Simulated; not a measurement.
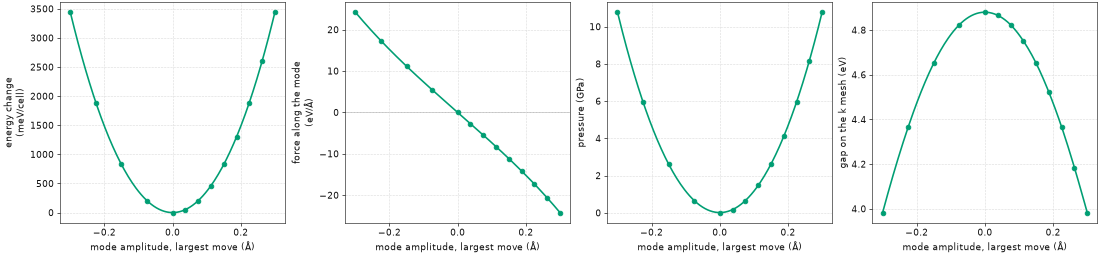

Calculation: a normal mode of the cell frozen into a crystal at growing amplitude, by plane-wave density functional theory with PAW datasets, free energies less that of the undisturbed cell, pressure positive in compression; scalar-relativistic. Level: r2SCAN, no spin polarisation.

| setting | value |
| --- | --- |
| wave cutoff | 500 eV |
| k mesh | 8×8×8 |
| occupations | Gaussian |
| smearing width | 0.05 eV |
| k shift | (0, 0, 0) (mesh steps) |
| start | relaxed |

Structure:
```
CELL_PARAMETERS angstrom
-3.10667 0.00000 0.00000
0.00000 5.38090 0.00000
1.55333 -2.69045 -4.97840
ATOMIC_POSITIONS crystal
Al 0.99915 0.33249 0.99831
Al 0.49915 0.83249 0.99831
Al 0.24915 0.91582 0.49831
Al 0.74915 0.41582 0.49831
N 0.80835 0.14168 0.61669
N 0.30835 0.64168 0.61669
N 0.05835 0.72501 0.11669
N 0.55835 0.22501 0.11669
```

Displacement pattern for amplitude 1 (x, y, z for each atom, in the order of the cell):
| atom | x | y | z |
| --- | --- | --- | --- |
| Al1 | 0.00 | −0.08 | −0.02 |
| Al2 | 0.00 | 0.08 | 0.02 |
| Al3 | 0.00 | −0.01 | −0.05 |
| Al4 | 0.00 | 0.01 | 0.05 |
| N5 | 0.00 | 0.02 | 0.51 |
| N6 | 0.00 | −0.02 | −0.51 |
| N7 | 0.00 | 1.00 | 0.00 |
| N8 | 0.00 | −1.00 | 0.00 |

Caption: Energy change, force along the mode, pressure and gap on the k mesh against mode amplitude for AlN, space group P6_3mc (No. 186).

The points at mode amplitude −0.225, −0.075, 0.15 and 0.3 follow from computed ones by symmetry.

The energy rises on both sides of the starting structure, which is therefore the lowest of these points. The energy change is 3441.8 meV/cell at mode amplitude −0.3000 Å and 3441.8 meV/cell at 0.3000 Å; the lowest computed point is at mode amplitude 0.0000 Å (0.0 meV/cell). The force along the mode falls from 24.2 eV/Å at mode amplitude −0.3000 Å to −24.2 eV/Å at 0.3000 Å, and changes sign near 0.000 Å. The pressure goes from 10.8 GPa at mode amplitude −0.3000 Å to 10.8 GPa at 0.3000 Å, not monotonically, with a low of 0.0 GPa at 0.0000 Å. The gap on the k mesh stays open and runs from 3.983 eV at mode amplitude −0.3000 Å to 3.983 eV at 0.3000 Å, with its largest value, 4.880 eV, at 0.0000 Å.

Run times: 9 of the runs behind this (r2SCAN single point; inputs of 8 atoms) took 26 to 38 s of wall time each (median 33 s), on 2 threads of Arm Neoverse V2. Launch command: `dft run input.yaml --threads 2 --pin off --max-ram 5120MiB --backend cpu --events-out ev --progress --plain --runs-dir out`. The hosts were shared, so the times are rough. The program was a development build.
